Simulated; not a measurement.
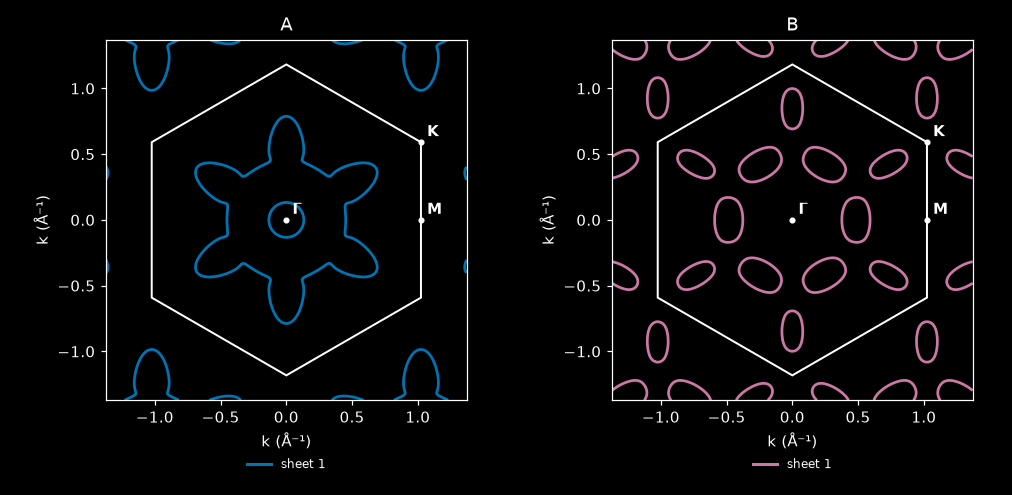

Constant-energy contours of a single layer of PtS2 (space group of the slab cell P-3m1) near its two band edges (0.10 eV into the valence band, 0.15 eV into the conduction band), in unknown order.

The calculation used DFT PBE, scalar-relativistic, plane waves, PAW; levels and slopes on a dense k mesh at the converged density. No spin polarisation. Mesh 54×54×1, interpolated with the band slopes. Unrelaxed database geometry.

Masses come from a second pass at points close to the extrema; at the energies drawn a band may no longer be parabolic.

Which panel shows the holes and which the electrons?

A shows the valence band (holes), B the conduction band (electrons).

Describe the extrema and the gap.

Valence band (extrema up to 0.10 eV from the edge): six equivalent maxima on the Γ–M line, nearly flat in one direction, with mass 0.84 mₑ across; six equivalent maxima on the K–Γ line, 0.01 eV below the edge, principal masses 0.61 and 1.25 mₑ. Band 15 forms the valence edge.
Conduction band (extrema up to 0.15 eV from the edge): six equivalent minima on the Γ–M line, principal masses 0.27 and 0.68 mₑ; six equivalent minima on the K–Γ line, 0.09 eV above the edge, principal masses 0.36 and 1.43 mₑ. Band 16 forms the conduction edge.
The gap is indirect, 1.79 eV at this level of theory, which underestimates gaps and can reorder valleys that lie close. Another valley lies within 0.05 eV of an edge.

Spin-orbit coupling, left out here, can change the gap, its kind, the place of the band edges and the masses, since the compound holds Pt.

The run (self-consistency and the dense mesh) took 14 s on 2 threads of Intel(R) Xeon(R) 6975P-C (Granite Rapids), on a shared host, peak memory 0.77 GiB.
